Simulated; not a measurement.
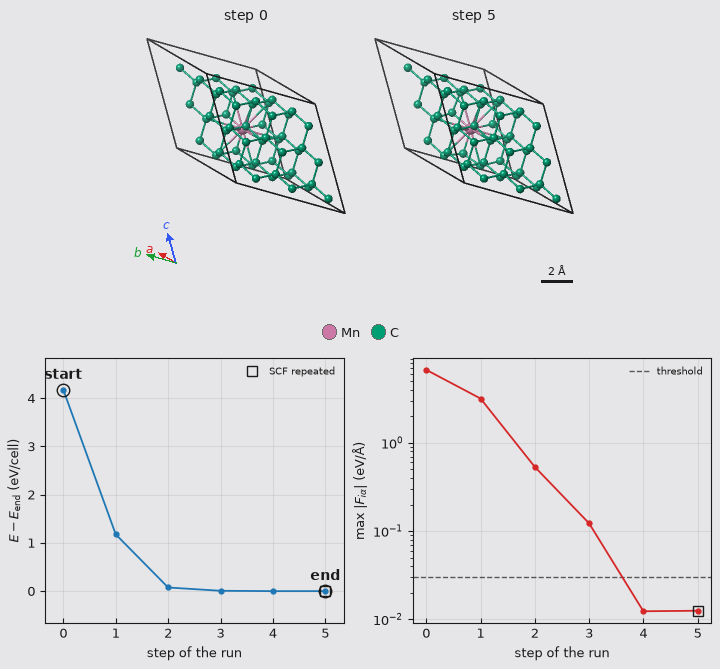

First and last geometry of a relaxation of a defect cell of composition MnC₅₃ (cell charge −2), with the history of the run. A ball-and-stick model of the cell of the calculation (origin shifted), seen from a free direction.

Level of theory: DFT, PBE, plane-wave PAW, default files, scalar-relativistic. Settings: plane-wave cutoff 420 eV; k-point mesh 3 × 3 × 3; occupations fermi dirac; smearing width 0.01 eV; collinear spin; atoms relaxed in a fixed cell; force threshold 0.03 eV/Å; at most 40 steps.

### Did the run converge, and what did it change?

It converged. The largest moves, 0.19 Å, are those of C atoms. Mn stays in place. The cell doesn't change. Among the contacts that change: C–Mn 1.544 → 1.736 Å, C–C 1.544 → 1.495 Å, C–Mn 2.522 → 2.541 Å, C–C 1.544 → 1.552 Å. Bond angles that change, for instance: Mn–C–C 109.5° → 103.5°, C–C–C 109.5° → 103.9°, C–C–C 109.5° → 114.8°. The energy falls by 4.171 eV per cell of the calculation in 4 accepted moves (5 points after the start). Largest force component: 6.7 eV/Å at the start, 0.013 eV/Å at the end. 1 step only repeated the SCF at the same geometry. The program noted that the starting moments weren't kept. The run took 7.7 min on 1 thread of Arm Neoverse V2 (shared host), peak memory 1.1 GiB.

Limits of the set-up: the periodic images lie only 7.6 Å apart, so the values are limited by the cell's size; the cell is charged, on a uniform background, and energies carry no finite-size correction.
